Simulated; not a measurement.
**AlN: 6 runs along one coordinate**

System: AlN (Cmc2₁, 4 atoms in the cell).
Method: DFT PBE, scalar-relativistic, plane waves, PAW, no spin polarisation.

The 6 runs differ only in the geometry, by a strain of the cell at fixed fractional positions. Against run 3, the strain is εxx = −0.97 η and εyy = η. The structure derives from an entry of the Crystallography Open Database.

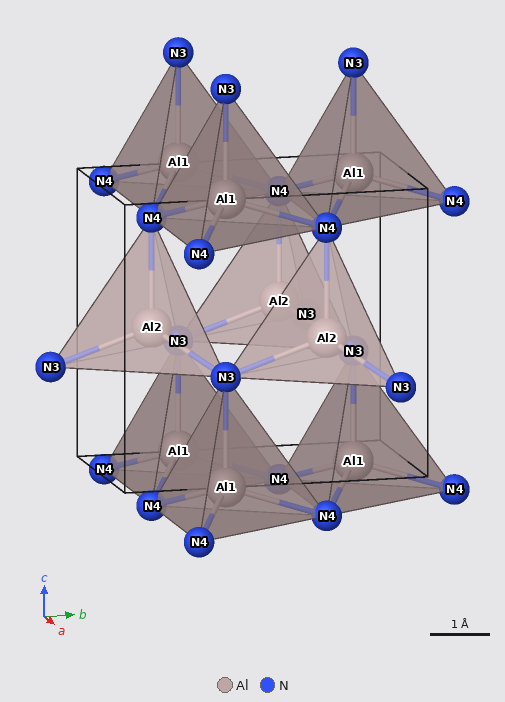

Figure 1. The structure of run 3 (polyhedral view of the cell 2 times as large as that of the calculation, set on its symmetry axes, seen slightly off an axis; polyhedra are completed across the faces of the cell; atoms are numbered from 1 in the order of the input).

### Input of run 3
```yaml
crystal:
  lattice:
    - [3.1771931563, 0.0, 0.0]
    - [-1.5885965782, 2.6702039767, 0.0]
    - [0.0, 0.0, 5.0179796548]
  atoms:
    - { symbol: Al, position: [0.3333333333, 0.6666666667, 0.0017287175] }
    - { symbol: Al, position: [0.6666666667, 0.3333333333, 0.5017287175] }
    - { symbol: "N", position: [0.3333333333, 0.6666666667, 0.3832712825] }
    - { symbol: "N", position: [0.6666666667, 0.3333333333, 0.8832712825] }
basis:
  ecutwfc: 420
kpoints:
  mp_grid: { grid: [12, 12, 6] }
hamiltonian:
  xc: pbe
scf:
  occupations: { method: gaussian, width: 0.05 }
output:
  forces: true
  stress: true
  eigenvalues: true
```

Command:
```bash
dft run input.yaml --threads 1 --pin off --max-ram 2560MiB --backend cpu --events-out ev --progress --plain --runs-dir out
```

Lattice vectors (Å) and fractional positions of run 3:
```
   3.177193    0.000000    0.000000
  -1.588597    2.670204    0.000000
   0.000000    0.000000    5.017980
Al  0.333333  0.666667  0.001729
Al  0.666667  0.333333  0.501729
N   0.333333  0.666667  0.383271
N   0.666667  0.333333  0.883271
```

Run 2 differs from it as follows:
```diff
-    - [3.1771931563, 0.0, 0.0]
-    - [-1.5885965782, 2.6702039767, 0.0]
+    - [3.2241467498, 0.0, 0.0]
+    - [-1.6120733749, 2.6295409719, 0.0]
```

### Results, with one run withheld

```tsv
run	strain parameter η (%)	free energy per atom, from the lowest run given (meV)	pressure (GPa)	gap on the mesh (eV)
1	−3.8071	56.94	1.82	3.94
2	−1.5228	?	?	?
3	0.0000	0.00	0.15	4.03
4	3.0457	0.03	0.15	4.02
5	4.5685	15.36	0.57	4.00
6	6.0914	41.07	1.27	3.87
```

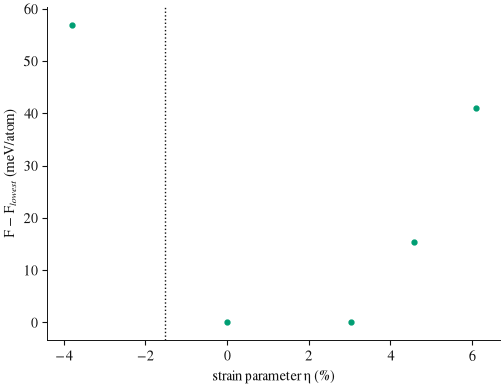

Figure 2. Free energy per atom of the runs given; the dotted line marks run 2.

Fit the runs given and predict run 2.

A cubic polynomial in the coordinate, fitted to the 5 runs given, misses them by at most 0.02 meV per atom. With x = η − 1.9797, it reads F = −4.6317 + 2.0069 x + 2.2026 x² + 0.0029682 x³ (meV per atom). At run 2 it gives 15.23 meV per atom, and the run itself gives 15.16. The fit has its minimum at η = 1.5237 %. The gap on the mesh lies between 3.87 eV (run 6) and 4.03 eV (run 3); run 2 has 4.00 eV. These are gaps of this functional on this mesh, which can miss the band edges; they aren't the measured gap.

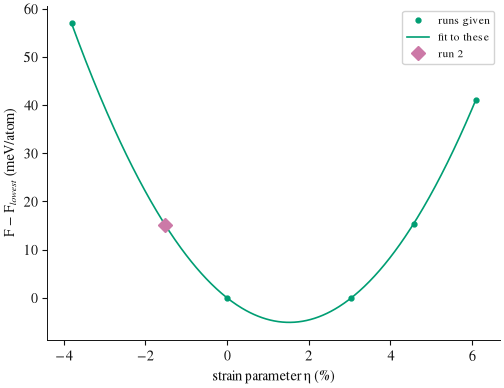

Figure 3. The fit and the withheld run.

### Output, shortened to warnings, some set-up lines, iterations and results (run 2)
```
Basis set: ecut = 420 eV, 829 PW (Γ), exchange–correlation on 48×48×72 points (8 copies of the dense FFT grid, shifted against one another)
Symmetry: 4 space group operations
k-points: 172 of 864 (time reversal used)
Initial density: superposition of atomic densities (neutral atoms: chi_scale 0, normalization atom), corrected by the library's trained network
[...]
SCF iter   1: F=—  HF=-1848.426856 eV  |F-HF|=—  |Δ(HF+E_count)|=         —  Δρ=9.08e-4  dr2=1.70e-4  ethr=1.77e-3  ⟨swp⟩=5.5  Hψ=13376  notcnv=0
SCF iter   2: F=—  HF=-1848.427147 eV  |F-HF|=—  |Δ(HF+E_count)|=   2.91e-4  Δρ=4.28e-4  dr2=2.69e-5  ethr=1.06e-6  ⟨swp⟩=2.4  Hψ=4659  notcnv=0
SCF iter   3: F=—  HF=-1848.427073 eV  |F-HF|=—  |Δ(HF+E_count)|=   7.41e-5  Δρ=6.92e-5  dr2=1.01e-6  ethr=1.68e-7  ⟨swp⟩=2.6  Hψ=3548  notcnv=0
SCF iter   4: F=-1848.427075 eV  HF=-1848.427075 eV  |F-HF|=3.71e-8  |Δ(HF+E_count)|=   2.06e-6  Δρ=1.34e-5  dr2=3.19e-8  ethr=6.30e-9  ⟨swp⟩=2.0  Hψ=3172  notcnv=0
SCF iter   5: F=-1848.427075 eV  HF=-1848.427075 eV  |F-HF|=5.54e-10  |Δ(HF+E_count)|=   4.16e-8  Δρ=2.21e-6  dr2=1.02e-9  ethr=1.99e-10  ⟨swp⟩=2.6  Hψ=3673  notcnv=0
SCF iter   6: F=-1848.427075 eV  HF=-1848.427075 eV  |F-HF|=1.52e-11  |Δ(HF+E_count)|=  1.57e-10  Δρ=3.13e-7  dr2=1.83e-11  ethr=6.35e-12  ⟨swp⟩=1.2  Hψ=6009  notcnv=0
SCF 1 converged in 6 iterations: F = -1848.427075 eV  dr2 = 1.83e-11
SCF converged after 6 iterations
Free energy (F): -1848.427075 eV
Harris-Foulkes:  -1848.427075 eV  (|F-HF|=1.52e-11)
Internal energy: -1848.427075 eV  (E = F + TS)
E sigma→0 (E₀):  -1848.427075 eV
Fermi energy:    8.956820 eV
--- Per-component energies (eV) ---
  E_band       = 28.046047
  E_kinetic    = 317.468655
  E_local      = -451.828209  (includes V_loc(G=0)·N_el)
  E_nonlocal   = 110.576688
  E_hartree    = 156.772592
  E_xc         = -203.280095
  E_vxc        = -215.416955  (∫ρ·V_xc dr)
  E_paw        = -1190.097677  (= ΣΔE_a)
  E_vpaw       = -46.299463  (= ΣTr[D̂ρ^β])
  E_aug_tail   = 0.000195  (compensation charges beyond the density's cutoff)
  E_ewald      = -588.039223
  E_smearing   = -0.000000  (= −TS)
  E_closure    = 0.000000  (closes the sum)
  Σ components = -1848.427075   (vs F -1848.427075, Δ=0.00e0)
--- Forces (eV/Å), atoms counted from 1 ---
  atom   1  Al     0.00000000    -0.55601779     0.04556596
  atom   2  Al     0.00000000     0.55601779     0.04556596
  atom   3  N      0.00000000    -0.65229097    -0.04559047
  atom   4  N      0.00000000     0.65229097    -0.04559047
  max |Σ_I F_I| component: 4.90e-5 eV/Å
--- Stress (GPa, compression-positive) ---
       -9.268314       0.000000       0.000000
        0.000000      10.966222       0.000000
        0.000000       0.000000       0.068614
  P = ⅓ Tr σ = 0.5888 GPa (5.888 kbar)
```

Timing: 6 timed runs behind this (PBE single point; inputs of 4 atoms) took 8.1 to 8.5 s of wall time each (median 8.4 s), on one thread of Arm Neoverse V1. The hosts were shared, and the program was a development build.
